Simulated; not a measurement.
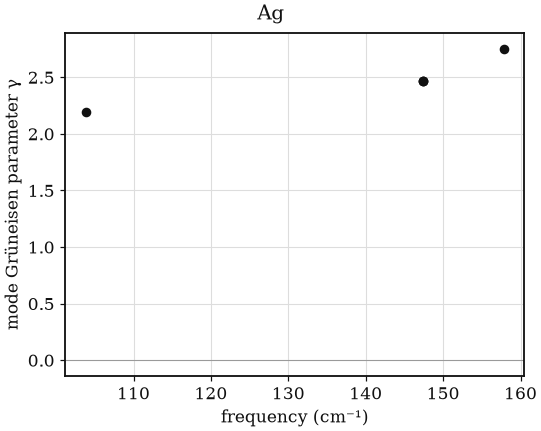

Figure. Mode Grüneisen parameters against frequency for Ag, space group Im-3m (No. 229).

They run from 2.19 to 2.75; none is negative, so every mode shown stiffens under compression.

How it was computed, with an electronic-structure code: mode Grüneisen parameters, minus d ln(frequency) over d ln(volume), from cells at 0.98 and 1.02 times the rest volume with shape and atoms relaxed, modes matched by rank; plane waves with PAW datasets, Γ-centred k mesh. Level: PBE, no spin polarisation.

wave cutoff 420 eV; k mesh 20×20×20; occupations Fermi–Dirac; smearing width 0.15 eV; phonon method linear response; q mesh 2×2×2.

The given structure:
```yaml
crystal:
  lattice:
    - [-1.65074, 1.65074, 1.65074]
    - [1.65074, -1.65074, 1.65074]
    - [1.65074, 1.65074, -1.65074]
  atoms:
    - { symbol: Ag, position: [0.00000, 0.00000, 0.00000] }
```

Keep in mind: levels loosely converged; metal sensitive to the k mesh; vibrations at or below zero.

Wall times: PBE single point (2 runs), 2.2 to 2.3 s each; PBE cell relaxation, 9.7 s; PBE phonon run (3 runs), 77 to 79 s each. They ran on one thread of Arm Neoverse V2. The times give a sense of scale, and aren't a controlled comparison. The hosts were shared, so the times are rough. The program was a development build.
